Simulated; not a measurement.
System: HfCo, space group Pm-3m (No. 221).

Starting cell:
```xyz
2
Lattice="3.1100 0.0000 0.0000 0.0000 3.1100 0.0000 0.0000 0.0000 3.1100" Properties=species:S:1:pos:R:3 pbc="T T T"
Hf    1.5550    1.5550    1.5550
Co    0.0000    0.0000    0.0000
```

Computed with an electronic-structure code: energy, stress and cell of a relaxed crystal along a series of strains, atoms and what the cell freedom names relaxed within the symmetry; stress is positive in compression; plane waves with PAW datasets, Γ-centred k mesh; energies extrapolated to zero smearing. Level: PBEsol, no spin polarisation.

```
       setting                          value
   wave cutoff                         420 eV
        k mesh                       14×14×14
   occupations                       Gaussian
smearing width                         0.1 eV
   strain kind                      isotropic
  cell freedom  cell held, all vectors scaled
```

The stress yy equals the stress xx; the stress zz equals the stress xx.

Describe the result: the energy change, volume change and stress xx against strain. The strain takes the values −6, −4, −2, 0, 2, 4, 6 %.

The energy rises on both sides of the starting structure, which is therefore the lowest of these points. The energy change is 326 meV/atom at strain −6 % and 229 meV/atom at 6 %; the lowest computed point is at strain 0 % (0 meV/atom), in a single well. The volume change rises from −16.94 % at strain −6 % to 19.10 % at 6 %. The stress xx falls from 47.75 GPa at strain −6 % to −22.01 GPa at 6 %, and changes sign near 0 %.

| strain (%) | energy change (meV/atom) | volume change (%) | stress xx (GPa) |
| --- | --- | --- | --- |
| −6 | 326 | −16.94 | 47.75 |
| −4 | 137 | −11.53 | 27.88 |
| −2 | 32 | −5.88 | 12.24 |
| 0 | 0 | 0.00 | 0.00 |
| 2 | 29 | 6.12 | −9.47 |
| 4 | 108 | 12.49 | −16.66 |
| 6 | 229 | 19.10 | −22.01 |

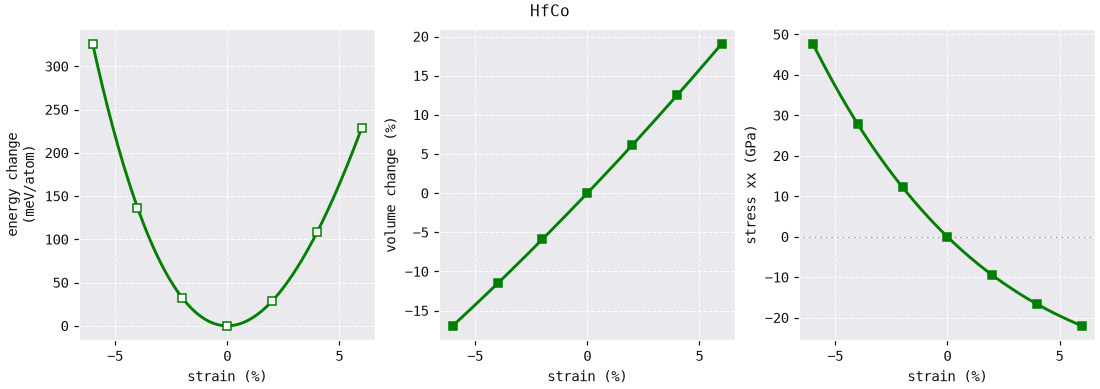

Limits of the calculation: no spin polarisation, a magnetic state may lie lower.

Time and hardware: 7 timed runs behind this (PBEsol single point; inputs of 2 atoms) needed 3.7 to 7.2 s of wall time each (median 5.3 s), on one thread (processor not recorded). The program was a development build.
